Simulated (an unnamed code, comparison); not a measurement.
System: LaNi₂Ge₂, space group I4/mmm (No. 139).

Method: density functional and related methods for the ideal system with static nuclei, beside a published experiment (unnamed code).

measurement temperature 300 K.

The measurement: powder XRD, Rietveld; polycrystalline, arc-melted.

Settings: LDA: 420 eV, k mesh 12×12×12, own relaxed cell; PBEsol: 420 eV, k mesh 12×12×12, own relaxed cell; r2SCAN: 500 eV, k mesh 12×12×12, own relaxed cell.

Describe the result: the lattice constant c (I4/mmm, standard setting) by several levels of theory beside the measured value. The cases: LDA; PBEsol; r2SCAN.

The measured value is 9.9042 ± 0.0001 Å. Nearest: r2SCAN. From nearest to farthest: r2SCAN 9.949 (+0.5 %); PBEsol 9.841 (−0.6 %); LDA 9.738 (−1.7 %) (values in Å). The measurement lies within the span of the levels.

| source | lattice constant (Å) |
| --- | --- |
| LDA | 9.738 |
| PBEsol | 9.841 |
| r2SCAN | 9.949 |
| measured | 9.904 |

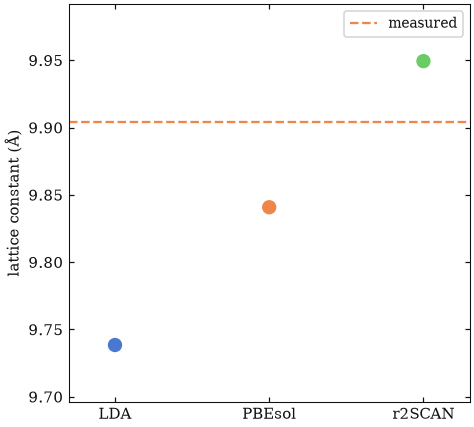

Note: about the measurement and the calculation: same lattice constant in the same I4/mmm setting; measured at 300 K against static nuclei.

Notes kept with the whole set of runs made for this paper; some concern runs or levels that aren't shown here:
- The r2SCAN run 'elastic' ended as timeout.
- Cells, moduli and phonons were computed without spin-orbit coupling.
- The runs used are flagged as follows: more bands were taken in during the run (LDA elastic on 12×12×12).
- Plain PBE (with or without D3, U or spin-orbit coupling) is not among the levels shown.

Wall times with 5 atoms in the input, where recorded: r2SCAN single point, 32 s; LDA cell relaxation, 2.8 min; PBEsol cell relaxation, 3.2 min; r2SCAN cell relaxation (2 runs), 8 to 8.8 min each; LDA elastic-constant run, 52 min; PBEsol elastic-constant run, 54 min. They ran on 2 threads of various AMD EPYC and Arm Neoverse processors. The times give a sense of scale, and aren't a controlled comparison. The hosts were shared, so the times are rough. The unnamed code was a development build.
